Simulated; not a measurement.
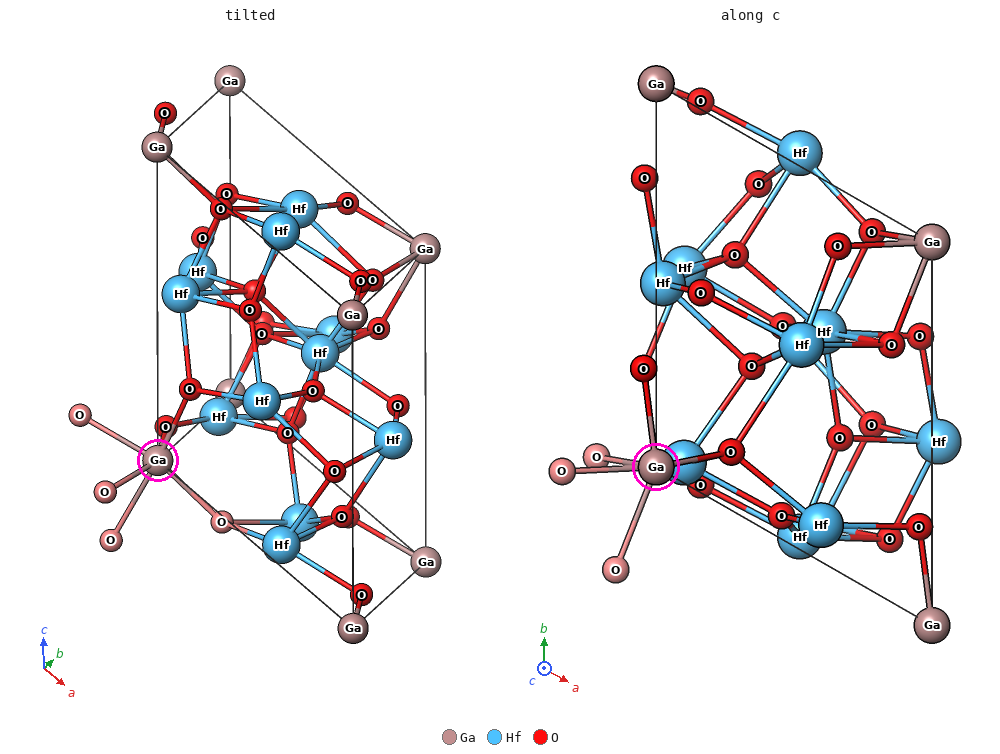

The structure above is drawn in ball-and-stick style and viewed slightly off an axis and along the c axis. Atoms at the boundary of the simulation cell (the box) are drawn once for each face, edge or corner they touch. The neighbours of the ringed atom that lie outside the box are added in fainter colours.

Cell dimensions are a = 6.783 Å, b = 7.335 Å, c = 7.335 Å, α = 90.57°, β = 116.24°, γ = 116.24°.

The bonds drawn are Ga–O up to 2.44 Å, Hf–O up to 2.65 Å (cut-off distances).

The composition is Hf$_{7}$GaO$_{16}$.

Q: To which atoms is each Hf bonded?

A: Seven O at about 2.0 to 2.5 Å. Some metal-metal contacts may not be counted.

Q: What is the environment of the ringed atom?

A: It is the only gallium atom in the cell, bonded to six O at about 1.9 to 2.3 Å.

Q: In how many dimensions do the bonds extend?

A: The bonds build a three-dimensional framework.

Starting structure: a structure listed in the Materials Project, repeated into a supercell with a point defect put in. The atoms were relaxed in a fixed cell with DFT PBE, scalar-relativistic, plane waves, PAW.

Time and hardware: the PBE relaxation behind this (24 atoms in its input) took 6.6 min on 8 threads of Arm Neoverse V1, with a peak memory of 2.1 GiB. Launch command: `dft run input.yaml --threads 8 --pin off --max-ram 16384MiB --backend cpu --events-out ev --progress --plain --runs-dir out`. The host was shared, so the time is rough. The program was a development build.
